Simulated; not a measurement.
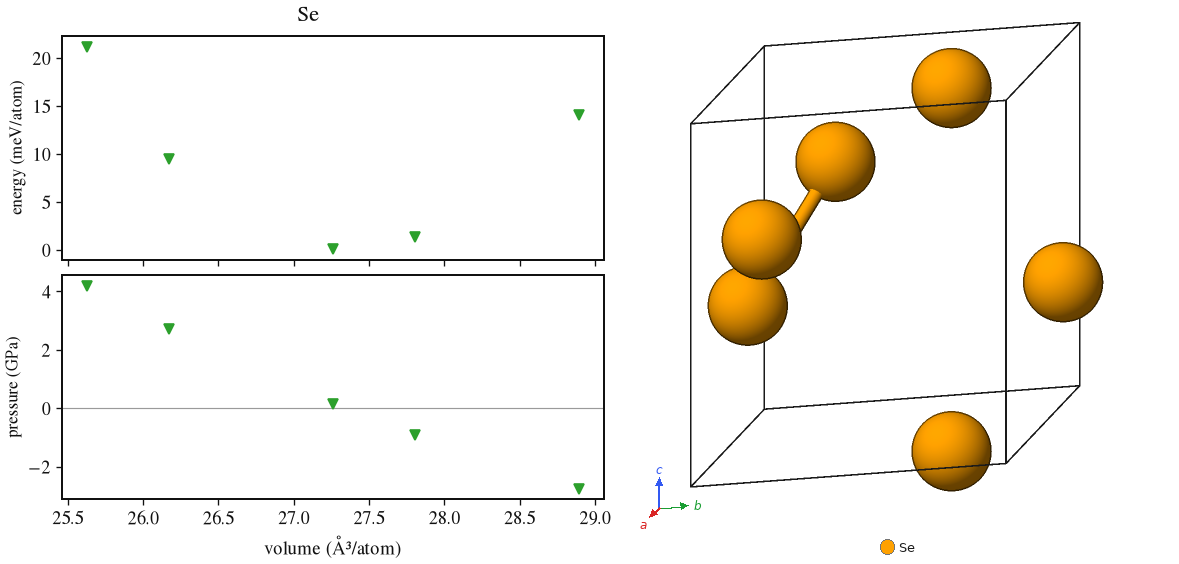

The plot gives the computed energy and pressure against volume for Se, space group P3_121 (No. 152). The conventional cell is drawn beside the plot.

Starting cell:
```cif
data_structure
_symmetry_space_group_name_H-M 'P 1'
_symmetry_Int_Tables_number 1
_cell_length_a 4.3662
_cell_length_b 4.3662
_cell_length_c 4.9536
_cell_angle_alpha 90.000
_cell_angle_beta 90.000
_cell_angle_gamma 120.000
_cell_volume 81.78
loop_
_atom_site_label
_atom_site_type_symbol
_atom_site_fract_x
_atom_site_fract_y
_atom_site_fract_z
_atom_site_occupancy
Se1 Se 0.77460 0.77460 0.00000 1
Se2 Se 0.00000 0.22540 0.66667 1
Se3 Se 0.22540 0.00000 0.33333 1
```

Calculation: all-electron LAPW DFT, no spin polarisation; energies at scaled volumes of the given cell, shape and fractions fixed, counted from the fit's minimum, third-order Birch-Murnaghan fit. Level: PBEsol.

```
         setting                                   value
          k mesh                                   7×7×6
     occupations                             Fermi–Dirac
  smearing width                                 0.05 eV
      potentials  all electron LAPW, scalar relativistic
program settings               basis error eV/atom 0.001
```

The points at volume 26.72 Å³/atom and 28.35 Å³/atom are left out of the plot. What values does the calculation give there?

```tsv
volume (Å³/atom)	energy (meV/atom)	pressure (GPa)
26.72	2.59	1.37
28.35	6.16	-1.88
```

Note: the atomic fractions, and in a volume scan the shape, are frozen while scaling, which makes layered, chain and framework solids too stiff.

Time and hardware: a run of the PBEsol equation of state behind this (3 atoms in its input) took 3.5 min of wall time on 2 threads of Arm Neoverse V2. The host was shared with other jobs. The program was a development build.
